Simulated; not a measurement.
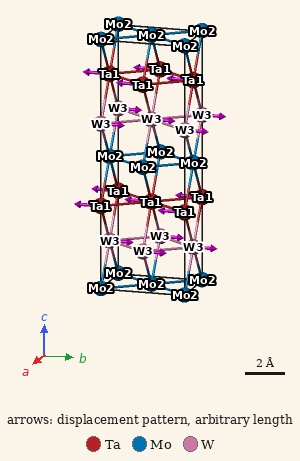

The lowest optical mode of a crystal of TaMoW, space group Fmm2 (No. 42), at the zone centre. The purple arrows are the displacements of the atoms (eigenvector over the root of the mass), of arbitrary overall length and sign. Style: ball-and-stick. Shown: the conventional cell (4 times the calculation's cell), slightly off an axis. Lengths and directions refer to the drawn axes.

Theory: DFT PBE, scalar-relativistic, plane waves, PAW.

Input
```yaml
crystal:
  lattice:
    - [0.0, 2.2946420159, 6.7730871169]
    - [1.6048091956, 0.0, 6.7730871169]
    - [1.6048091956, 2.2946420159, 0.0]
  atoms:
    - { symbol: Ta, position: [0.6662691438, 0.6662691438, 0.3337308562] }
    - { symbol: Mo, position: [0.9976139067, 0.9976139067, 0.0023860933] }
    - { symbol: W, position: [0.3361179295, 0.3361179295, 0.6638820705] }
basis:
  ecutwfc: 420
kpoints:
  mp_grid: { grid: [18, 18, 18] }
hamiltonian:
  xc: pbe
scf:
  occupations: { method: fermi_dirac, width: 0.15 }
output:
  eigenvalues: true
phonons:
  method: dfpt
  eigenvectors: true
```

Run as
```bash
dft run input.yaml --threads 4 --pin off --max-ram 8192MiB --backend cpu --events-out ev --progress --plain --runs-dir out
```

The frequencies depend somewhat on the k-mesh and the smearing.

Q: Is this crystal at a minimum with respect to the drawn distortion?

A: Yes: this softest mode has a real frequency, and so have all others here. That speaks for this wave vector alone: the rest of the zone wasn't checked in this run. This is the B₂ mode at 14.6 meV, the lowest optical level, infrared- and Raman-active by symmetry. The Ta sublattice moves against the W and Mo sublattices, along b; the kinetic energy is shared as Ta 56 %, W 43 %, Mo 1 %. The crystal is a metal, so free carriers screen the infrared response.

A run of the PBE phonon calculation behind this took 33 min of wall time on 4 threads of Arm Neoverse V2, with a peak memory of 7.7 GiB. The host was shared, so the time is rough. The program was a development build.
